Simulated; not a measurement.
**A Fermi-surface study of Ge$_{2}$Mo (space group I4/mmm, No. 139)**

The calculation's input:

```yaml
crystal:
  lattice:
    - [-1.66009646, 1.66009646, 4.09318966]
    - [1.66009646, -1.66009646, 4.09318966]
    - [1.66009646, 1.66009646, -4.09318966]
  atoms:
    - { symbol: Ge, position: [0.66167429, 0.66167429, 0.0] }
    - { symbol: Ge, position: [0.33832571, 0.33832571, 0.0] }
    - { symbol: Mo, position: [0.0, 0.0, 0.0] }
basis:
  ecutwfc: 420
kpoints:
  mp_grid: { grid: [16, 16, 16] }
hamiltonian:
  xc: pbe
scf:
  occupations: { method: gaussian, width: 0.05 }
output:
  forces: true
  eigenvalues: true
  eigenstates:
    nscf_kmesh: { grid: [24, 24, 24] }
    top_band: c6
    de_dk: true
    localisation: true
  stress: true
checkpoint:
  write: ck
  compress: false
  write_wavefunctions: false
  write_every: 100000
```

Command:

```sh
dft run input.yaml --threads 1 --pin off --max-ram 3072MiB --backend cpu --events-out ev --progress --plain --runs-dir out
```

Level of theory: DFT PBE, scalar-relativistic, plane waves, PAW; levels and slopes on a dense k mesh at the converged density. No spin polarisation. The levels come from a k mesh of 24×24×24 points. The geometry was not relaxed (residual pressure 4 GPa). The cell comes from a database of computed structures, not from a measurement.

## 1. The sheets

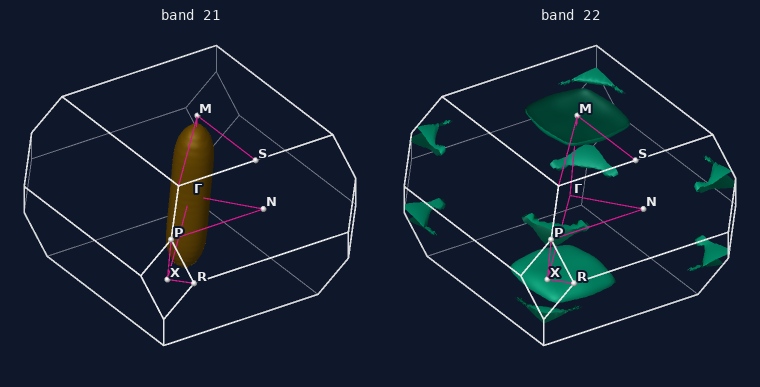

The figure shows the computed Fermi surface of this crystal. Each panel holds one band. The brighter face of a sheet looks towards empty states.

Describe the Fermi surface sheet by sheet.

Answer. Two bands cross the Fermi level; this is a three-dimensional metal.

Band 21: one hole pocket centred at Γ (1.9 % of the zone).
Band 22: one electron pocket centred at M (1.4 % of the zone) and two electron pockets centred at P (each 0.27 % of the zone).
A pocket cut by a face of the zone is counted once with the part on the opposite face.

What does the calculation give for N(E_F) and the Drude plasma frequency?

Answer. The density of states at the Fermi level is 0.67 states/eV per primitive cell. The intraband plasma frequencies along the cartesian axes x, y and z of the cell as given are 2.0, 2.0 and 2.9 eV.

## 2. Speeds

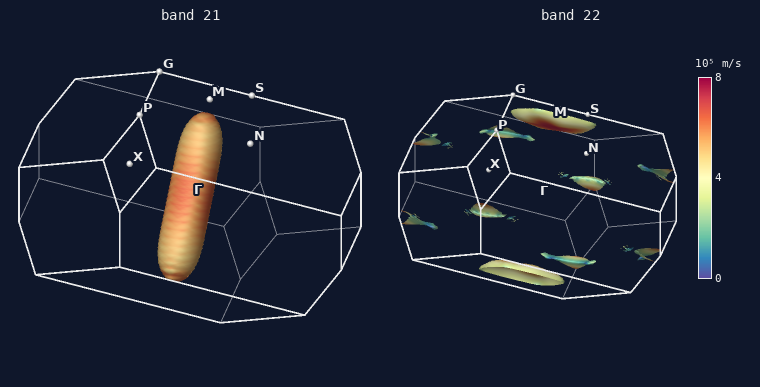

Fermi surface of this crystal, coloured by the Fermi speed.

Give the range and mean of the Fermi speed for each band.

Answer. Band 21: 4.9 to 6.5 × 10⁵ m/s over most of the sheet, 5.6 × 10⁵ m/s on average over states. Band 22: 1.2 to 7.1 × 10⁵ m/s over most of the sheet, 3.1 × 10⁵ m/s on average over states.

Which of these bands adds most to the density of states at the Fermi level?

Answer. Band 22, with 0.54 of 0.67 states/eV per cell.

## 3. Weight on the atoms

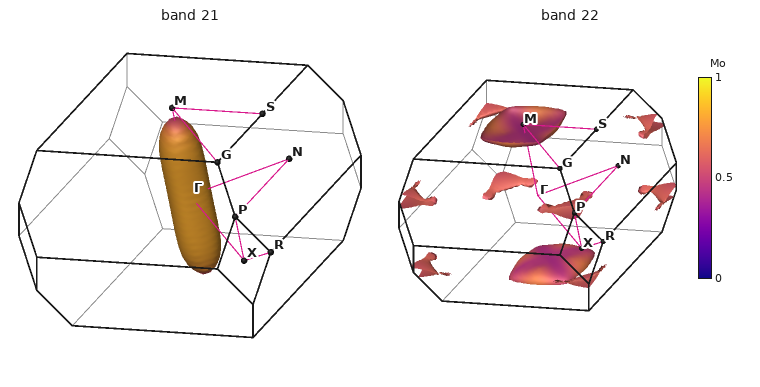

Fermi surface of this crystal, coloured by the weight of the states on Mo (Voronoi cells).

On which elements do the states at the Fermi level lie?

Answer. Band 21: Mo (80 %) and Ge (20 %). Band 22: Mo (59 %) and Ge (41 %).

## 4. Nesting

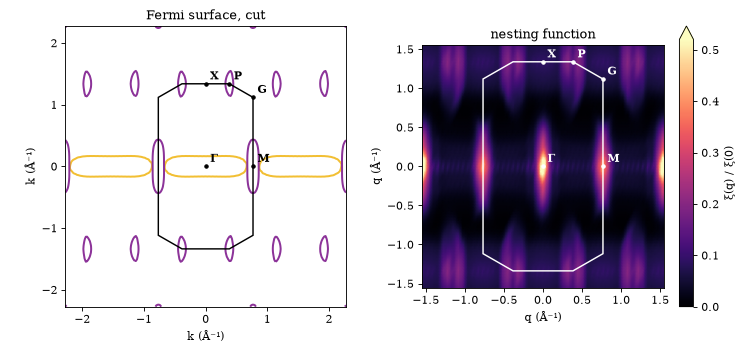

This crystal: a cut of the Fermi surface and the nesting function ξ(q) = Σ δ(ε_k) δ(ε_k+q) over all sheets (each δ a Gaussian as wide as the level changes between mesh points, at least 0.03 eV; heights depend on it), both in the plane through Γ, M and X.

Where is the strongest nesting away from q = 0?

Answer. The highest maximum lies at M, at q = (−0.50, −0.50, 0.50) in units of the primitive reciprocal vectors. It reaches 0.47 of the value at q = 0, against a mean of 0.04. A peak of ξ alone doesn't prove an instability there.

## 5. Cuts and bands

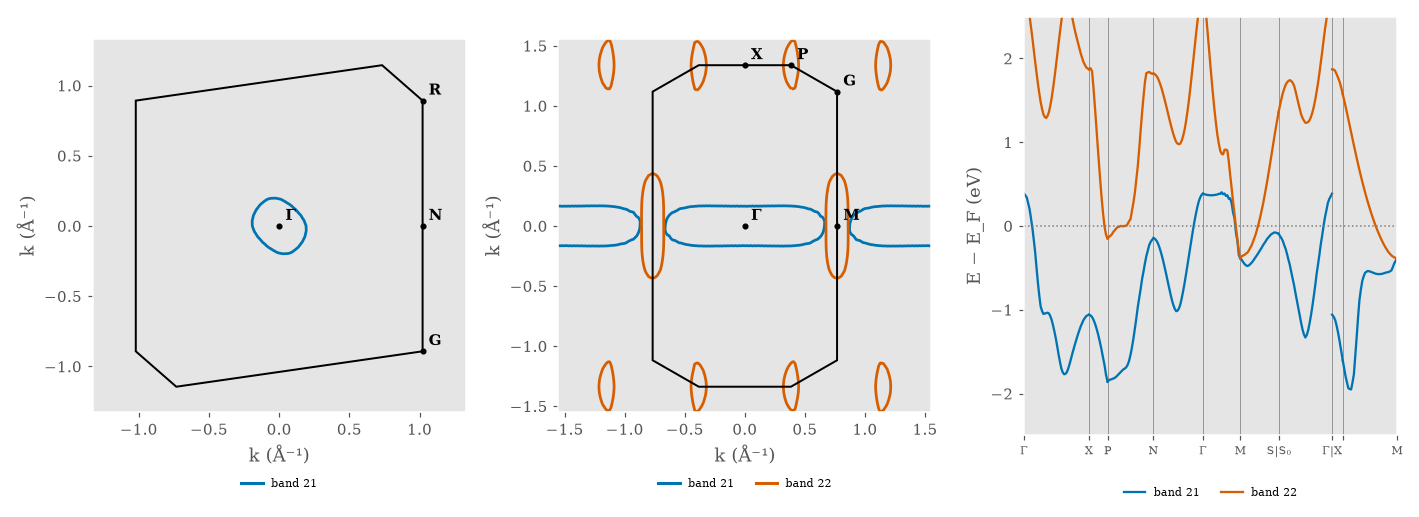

This crystal: cuts through the Fermi surface in the plane through Γ, N and R and the plane through Γ, M and X, and the bands that cross the Fermi level.

Give each band's level at the labelled points, in eV from the Fermi level.

Answer.
| band | Γ | M | X | P | N |
| --- | --- | --- | --- | --- | --- |
| band 21 | +0.39 | −0.38 | −1.06 | −1.86 | −0.14 |
| band 22 | above | −0.38 | +1.87 | −0.15 | +1.82 |

Negative values are filled states; "above" and "below" lie outside the plotted window.

Spin-orbit coupling is left out; with Mo it can split, shift or remove sheets. The mesh is coarse (steps of 0.11 Å⁻¹). Necks and pockets thinner than about two mesh steps aren't resolved, so separate pockets may in truth be joined.

Cost: 39 s on 1 thread of AMD EPYC 9R14 (Zen 4) (shared host), peak memory 0.87 GiB.
